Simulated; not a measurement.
Geometry relaxation, with input and output: C (part 3 of 3)

Continued. System: C (slab, 16 atoms in the cell). Method: DFT r2SCAN, scalar-relativistic, plane waves, PAW, no spin polarisation; cutoff 500 eV, 12×4×1 k-mesh, Gaussian smearing of 0.1 eV. The structure derives from a Materials Project entry. The input holds or restrains some coordinates.

Geometry of the input (Å; fractional positions):
```
2.4558  0.0000  0.0000
0.0000  7.0404  0.0000
0.0000  0.0000  24.7982
C  0.0000  0.2500  0.3428
C  0.5000  0.7500  0.3714
C  0.5000  0.2500  0.3714
C  0.0000  0.7500  0.3999
C  0.5000  0.2500  0.4285
C  0.0000  0.7500  0.4571
C  0.0000  0.2500  0.4571
C  0.5000  0.7500  0.4857
C  0.0000  0.2500  0.5143
C  0.5000  0.7500  0.5429
C  0.5000  0.2500  0.5429
C  0.0000  0.7500  0.5715
C  0.5000  0.2500  0.6001
C  0.0000  0.7500  0.6286
C  0.0000  0.2500  0.6286
C  0.5000  0.7500  0.6572
```

## Output, continued
```
  k-point 1: bands = ["-22.6444", "-22.5074", "-21.5342", "-21.4113", "-19.8560", "-19.7547", "-17.9071", "-17.8282", "-14.0727", "-14.0287", "-10.8957", "-10.8604", "-10.3055", "-9.2794", "-9.0080", "-8.8475", "-8.7978", "-8.1025", "-7.9791", "-7.9205", "-7.5782", "-7.5496", "-7.2729", "-6.8559", "-6.8128", "-6.5093", "-5.6422", "-5.6191", "-5.5265", "-4.9678", "-2.4207", "-2.2245", "-1.9995", "-1.8013", "1.0225", "1.4810", "3.0940", "3.7876", "4.1570", "4.3148", "4.4385", "4.8995", "5.0971", "5.5907", "5.7455", "5.8655", "6.0482", "6.1031"]
  k-point 2: bands = ["-22.5871", "-22.5665", "-21.4883", "-21.4589", "-19.8190", "-19.7931", "-17.8814", "-17.8552", "-14.0581", "-14.0447", "-10.8878", "-10.8704", "-9.8115", "-9.7927", "-8.8450", "-8.8004", "-8.6005", "-8.5734", "-7.9775", "-7.9221", "-7.5755", "-7.5564", "-6.9249", "-6.9008", "-6.8546", "-6.8140", "-5.6407", "-5.6206", "-5.2935", "-5.2500", "-2.3154", "-2.3146", "-1.9030", "-1.8894", "1.2070", "1.2315", "3.9542", "3.9670", "4.7493", "4.7596", "4.8463", "4.8977", "5.3428", "5.3772", "5.5261", "5.6024", "5.7963", "5.8003"]
  k-point 20: bands = ["-18.0939", "-18.0887", "-18.0712", "-18.0699", "-17.4577", "-17.4278", "-16.4838", "-16.4460", "-15.3562", "-15.3239", "-15.3155", "-15.2858", "-13.8163", "-13.7873", "-13.7708", "-13.7436", "-10.3804", "-10.3664", "-10.1418", "-10.1238", "-9.2188", "-9.2011", "-4.8216", "-4.8013", "-4.7414", "-4.7322", "-4.4981", "-4.4581", "-2.9333", "-2.9327", "-2.6797", "-2.6692", "-1.7424", "-1.6999", "-1.2302", "-1.1360", "-0.0342", "-0.0150", "0.3484", "0.3811", "0.7994", "0.8796", "6.4408", "6.4651", "7.5732", "7.6134", "8.7078", "8.7537"]
--- Relaxed structure (5 steps of the walk, 5 accepted, 0 SCFs on fresh bases) ---
  F+E_penalty+E_count = -4012.79784693 eV   max|allowed force component| = 1.216e-3 eV/Å
  atoms:
    - { symbol: C, position: [0.0, 0.25000000000000006, 0.34276698520000004] }
    - { symbol: C, position: [0.5, 0.7500000000000001, 0.37135480610000005] }
    - { symbol: C, position: [0.5, 0.25000000000000006, 0.37135480610000005] }
    - { symbol: C, position: [0.0, 0.7500000000000001, 0.39994262700000005] }
    - { symbol: C, position: [0.5, 0.25000000000000006, 0.4285304478] }
    - { symbol: C, position: [0.0, 0.7500000000000001, 0.4571182687] }
    - { symbol: C, position: [0.0, 0.25000000000000006, 0.4571182687] }
    - { symbol: C, position: [0.5, 0.7500000000000001, 0.4857060896] }
    - { symbol: C, position: [5.019134611643743e-33, 0.25000000000000006, 0.5148403547845091] }
    - { symbol: C, position: [0.5, 0.7500000000000001, 0.543487892159321] }
    - { symbol: C, position: [0.5, 0.25000000000000006, 0.5428299250243058] }
    - { symbol: C, position: [1.0038269223287486e-32, 0.7500000000000001, 0.5714887041586109] }
    - { symbol: C, position: [0.5, 0.25000000000000006, 0.6021944725683764] }
    - { symbol: C, position: [-5.030612199451385e-84, 0.7500000000000001, 0.6309091943115328] }
    - { symbol: C, position: [-8.030615378629989e-32, 0.25000000000000006, 0.6272424143086367] }
    - { symbol: C, position: [0.5, 0.7500000000000001, 0.6556916776059895] }
```

## Trajectory as extended XYZ (Å, eV, eV/Å), 5 frames, from step=1 to step=5
```
16
Lattice="2.4558 0.0000 0.0000 0.0000 7.0404 0.0000 0.0000 0.0000 24.7982" Properties=species:S:1:pos:R:3:forces:R:3 step=1 energy=-4012.55252
C     0.0000    1.7601    8.5000    0.0000   0.0000   2.0602
C     1.2279    5.2803    9.2089    0.0000   0.0000   1.8984
C     1.2279    1.7601    9.2089    0.0000   0.0000  -3.0621
C     0.0000    5.2803    9.9179    0.0000   0.0000  -2.9889
C     1.2279    1.7601   10.6268    0.0000   0.0000   1.1309
C     0.0000    5.2803   11.3357    0.0000   0.0000   1.1767
C     0.0000    1.7601   11.3357    0.0000   0.0000  -0.4305
C     1.2279    5.2803   12.0446    0.0000   0.0000  -0.4224
C     0.0000    1.7601   12.7536    0.0000   0.0000   0.4220
C     1.2279    5.2803   13.4625    0.0000   0.0000   0.4309
C     1.2279    1.7601   13.4625    0.0000   0.0000  -1.1768
C     0.0000    5.2803   14.1714    0.0000   0.0000  -1.1307
C     1.2279    1.7601   14.8803    0.0000   0.0000   2.9891
C     0.0000    5.2803   15.5893    0.0000   0.0000   3.0615
C     0.0000    1.7601   15.5893    0.0000   0.0000  -1.8986
C     1.2279    5.2803   16.2982    0.0000   0.0000  -2.0594
16
Lattice="2.4558 0.0000 0.0000 0.0000 7.0404 0.0000 0.0000 0.0000 24.7982" Properties=species:S:1:pos:R:3:forces:R:3 step=2 energy=-4012.69549
C     0.0000    1.7601    8.5000    0.0000   0.0000   2.1220
C     1.2279    5.2803    9.2089    0.0000   0.0000   1.9340
C     1.2279    1.7601    9.2089    0.0000   0.0000  -3.1625
C     0.0000    5.2803    9.9179    0.0000   0.0000  -3.0391
C     1.2279    1.7601   10.6268    0.0000   0.0000   1.2219
C     0.0000    5.2803   11.3357    0.0000   0.0000   1.2533
C     0.0000    1.7601   11.3357    0.0000   0.0000  -0.3547
C     1.2279    5.2803   12.0446    0.0000   0.0000  -0.3536
C     0.0000    1.7601   12.7590    0.0000   0.0000   0.3822
C     1.2279    5.2803   13.4674    0.0000   0.0000   0.3857
C     1.2279    1.7601   13.4660    0.0000   0.0000  -0.8692
C     0.0000    5.2803   14.1739    0.0000   0.0000  -0.8666
C     1.2279    1.7601   14.9023    0.0000   0.0000   1.8744
C     0.0000    5.2803   15.6089    0.0000   0.0000   1.9869
C     0.0000    1.7601   15.5788    0.0000   0.0000  -1.2110
C     1.2279    5.2803   16.2827    0.0000   0.0000  -1.3060
16
Lattice="2.4558 0.0000 0.0000 0.0000 7.0404 0.0000 0.0000 0.0000 24.7982" Properties=species:S:1:pos:R:3:forces:R:3 step=3 energy=-4012.79573
C     0.0000    1.7601    8.5000    0.0000   0.0000   2.1927
C     1.2279    5.2803    9.2089    0.0000   0.0000   1.9373
C     1.2279    1.7601    9.2089    0.0000   0.0000  -3.2797
C     0.0000    5.2803    9.9179    0.0000   0.0000  -3.0652
C     1.2279    1.7601   10.6268    0.0000   0.0000   1.2932
C     0.0000    5.2803   11.3357    0.0000   0.0000   1.3717
C     0.0000    1.7601   11.3357    0.0000   0.0000  -0.4790
C     1.2279    5.2803   12.0446    0.0000   0.0000  -0.1732
C     0.0000    1.7601   12.7610    0.0000   0.0000   0.0804
C     1.2279    5.2803   13.4785    0.0000   0.0000  -0.0013
C     1.2279    1.7601   13.4536    0.0000   0.0000  -0.0857
C     0.0000    5.2803   14.1727    0.0000   0.0000   0.1152
C     1.2279    1.7601   14.9180    0.0000   0.0000   0.2154
C     0.0000    5.2803   15.6508    0.0000   0.0000  -0.0819
C     0.0000    1.7601   15.5402    0.0000   0.0000   0.0227
C     1.2279    5.2803   16.2665    0.0000   0.0000  -0.0619
16
Lattice="2.4558 0.0000 0.0000 0.0000 7.0404 0.0000 0.0000 0.0000 24.7982" Properties=species:S:1:pos:R:3:forces:R:3 step=4 energy=-4012.79775
C     0.0000    1.7601    8.5000    0.0000   0.0000   2.1855
C     1.2279    5.2803    9.2089    0.0000   0.0000   1.9428
C     1.2279    1.7601    9.2089    0.0000   0.0000  -3.2805
C     0.0000    5.2803    9.9179    0.0000   0.0000  -3.0650
C     1.2279    1.7601   10.6268    0.0000   0.0000   1.3495
C     0.0000    5.2803   11.3357    0.0000   0.0000   1.3593
C     0.0000    1.7601   11.3357    0.0000   0.0000  -0.2376
C     1.2279    5.2803   12.0446    0.0000   0.0000  -0.2071
C     0.0000    1.7601   12.7686    0.0000   0.0000  -0.0218
C     1.2279    5.2803   13.4772    0.0000   0.0000  -0.0048
C     1.2279    1.7601   13.4632    0.0000   0.0000   0.0054
C     0.0000    5.2803   14.1713    0.0000   0.0000  -0.0059
C     1.2279    1.7601   14.9367    0.0000   0.0000  -0.0375
C     0.0000    5.2803   15.6442    0.0000   0.0000   0.0186
C     0.0000    1.7601   15.5576    0.0000   0.0000  -0.0048
C     1.2279    5.2803   16.2588    0.0000   0.0000   0.0040
16
Lattice="2.4558 0.0000 0.0000 0.0000 7.0404 0.0000 0.0000 0.0000 24.7982" Properties=species:S:1:pos:R:3:forces:R:3 step=5 energy=-4012.79785
C     0.0000    1.7601    8.5000    0.0000   0.0000   2.1863
C     1.2279    5.2803    9.2089    0.0000   0.0000   1.9415
C     1.2279    1.7601    9.2089    0.0000   0.0000  -3.2787
C     0.0000    5.2803    9.9179    0.0000   0.0000  -3.0640
C     1.2279    1.7601   10.6268    0.0000   0.0000   1.3375
C     0.0000    5.2803   11.3357    0.0000   0.0000   1.3613
C     0.0000    1.7601   11.3357    0.0000   0.0000  -0.2862
C     1.2279    5.2803   12.0446    0.0000   0.0000  -0.1974
C     0.0000    1.7601   12.7671    0.0000   0.0000   0.0001
C     1.2279    5.2803   13.4775    0.0000   0.0000   0.0003
C     1.2279    1.7601   13.4612    0.0000   0.0000   0.0005
C     0.0000    5.2803   14.1719    0.0000   0.0000   0.0008
C     1.2279    1.7601   14.9333    0.0000   0.0000  -0.0010
C     0.0000    5.2803   15.6454    0.0000   0.0000  -0.0012
C     0.0000    1.7601   15.5545    0.0000   0.0000  -0.0003
C     1.2279    5.2803   16.2600    0.0000   0.0000   0.0006
```

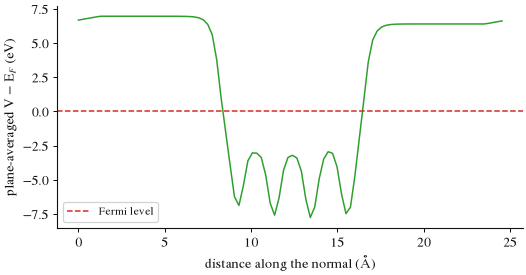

**Figure 1.** Plane average of the electrostatic potential energy of an electron across the cell, from the Fermi level. The vacuum level lies 6.39 eV above the Fermi level on the upper side and 6.96 eV on the lower.

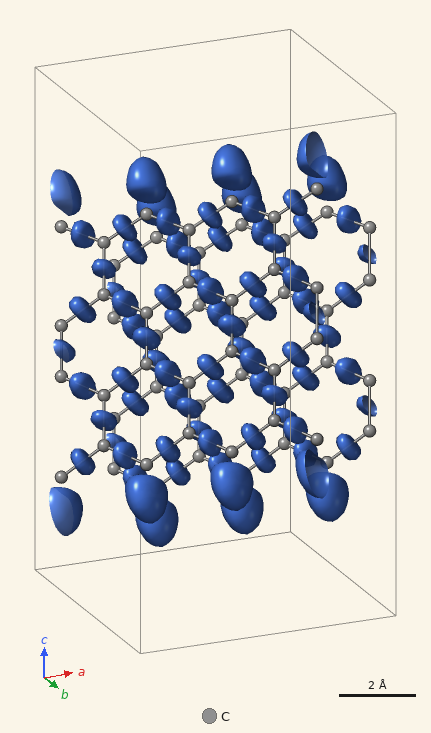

**Figure 2.** Isosurface of the ELF at 0.85 (blue), seen at an oblique angle. Only the valence region is drawn (cores and ρ < 0.01 e/Å³ removed). Sticks mark near contacts. Along the contacts the grid gives the following. C–C (1.37 Å): the ELF peaks at about 0.90 between the atoms, as expected for localised, shared-pair bonding. In a PAW calculation such maps are meaningful between the atoms, not at the nuclei.

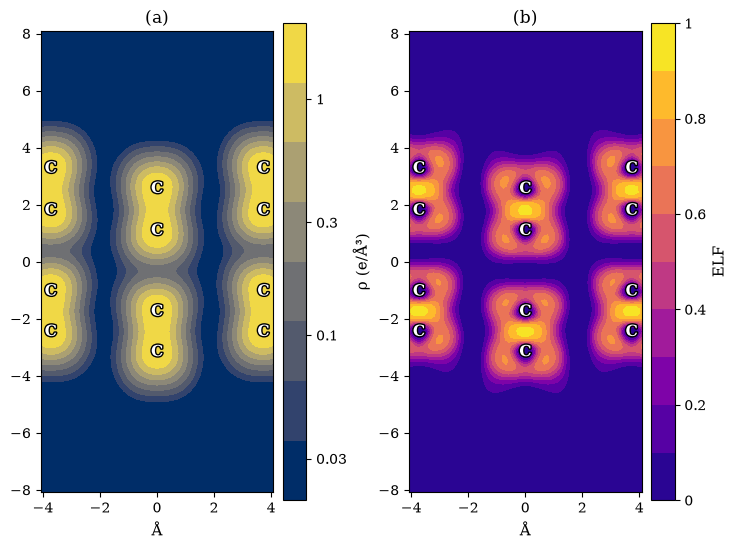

**Figure 3.** (a) valence charge density (pseudo); (b) ELF on the (110) plane of the calculation cell, a cut from vacuum to vacuum. C–C (1.42 Å): the density is about 2 e/Å³ at the midpoint; the ELF peaks at about 0.90 between the atoms, as expected for localised, shared-pair bonding. C–C (1.47 Å): the density is about 1.8 e/Å³ at the midpoint; the ELF peaks at about 0.90 between the atoms, which marks a covalent bond. The density dies away to nearly zero in the vacuum.

## Key numbers

| quantity | value |
| --- | --- |
| outcome | converged under the restraints of the input |
| electrons treated | 64 |
| free energy | −4012.7978 eV |
| work function, top face | 6.39 eV |
| work function, bottom face | 6.96 eV |
| Fermi energy | −2.303 eV |
| gap on the k-point mesh | none (metallic) |
| final volume | 428.76 Å³ |
| work function (upper face) | 6.39 eV |
| largest force (length of the vector) at the end, held atoms and coordinates included | 3.279 eV/Å |
| hardware | 2 threads of Intel Xeon @ 2.50GHz (Skylake/Cascade Lake), 192 GiB of memory available, shared host |
| wall time | 5.5 min (CPU time 11 min) |
| peak memory | 1.6 GiB |

The program warns: the exchange-correlation potential is rough where the density is thin.
